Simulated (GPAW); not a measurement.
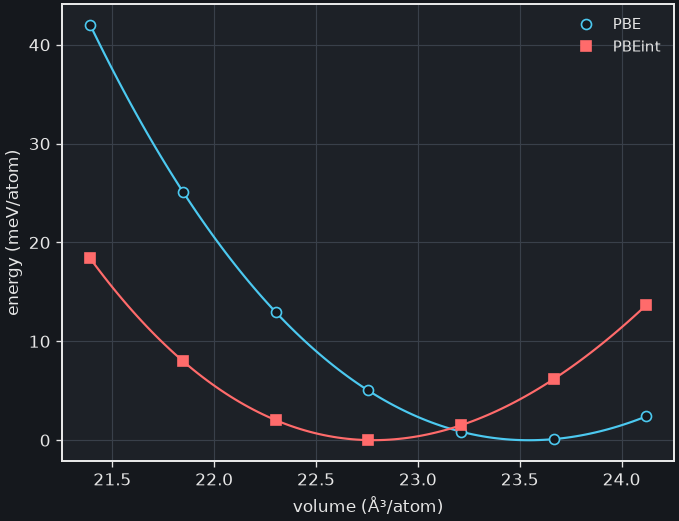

The picture above shows the energy against volume, with one curve for each functional, for ZnSe (space group F-43m).

How it was computed, with GPAW 26.7.0: PAW DFT in plane waves, on a grid or in atomic orbitals, no spin polarisation; energies at scaled volumes of the given cell, shape and fractions fixed, counted from the fit's minimum, third-order Birch-Murnaghan fit. All runs: no spin polarisation.

occupations Fermi–Dirac; smearing width 0.05 eV; wave cutoff 600 eV.

Settings that differ: PBE: k mesh 8×8×8, potentials GPAW-PAW-data-sets-(gpaw-data-1.2.1); PBEint: k mesh 7×7×7, potentials PAW-data-sets-made-by gpaw-setup-for-the-functional.

Tabulate the plotted points.

PBE:
```json
{"volume (Å³/atom)": "21.39", "energy (meV/atom)": "42.00"}
{"volume (Å³/atom)": "21.85", "energy (meV/atom)": "25.14"}
{"volume (Å³/atom)": "22.30", "energy (meV/atom)": "12.97"}
{"volume (Å³/atom)": "22.76", "energy (meV/atom)": "5.03"}
{"volume (Å³/atom)": "23.21", "energy (meV/atom)": "0.87"}
{"volume (Å³/atom)": "23.67", "energy (meV/atom)": "0.11"}
{"volume (Å³/atom)": "24.12", "energy (meV/atom)": "2.41"}
```

PBEint:
```json
{"volume (Å³/atom)": "21.39", "energy (meV/atom)": "18.38"}
{"volume (Å³/atom)": "21.85", "energy (meV/atom)": "8.00"}
{"volume (Å³/atom)": "22.30", "energy (meV/atom)": "2.03"}
{"volume (Å³/atom)": "22.76", "energy (meV/atom)": "0.01"}
{"volume (Å³/atom)": "23.21", "energy (meV/atom)": "1.51"}
{"volume (Å³/atom)": "23.67", "energy (meV/atom)": "6.19"}
{"volume (Å³/atom)": "24.12", "energy (meV/atom)": "13.70"}
```

Wall-clock times with 2 atoms in the input: PBEint equation of state, 90 s; PBE equation of state, 2 min. They ran on one thread of Arm Neoverse V1. This isn't a like-for-like benchmark. The hosts were shared with other jobs.
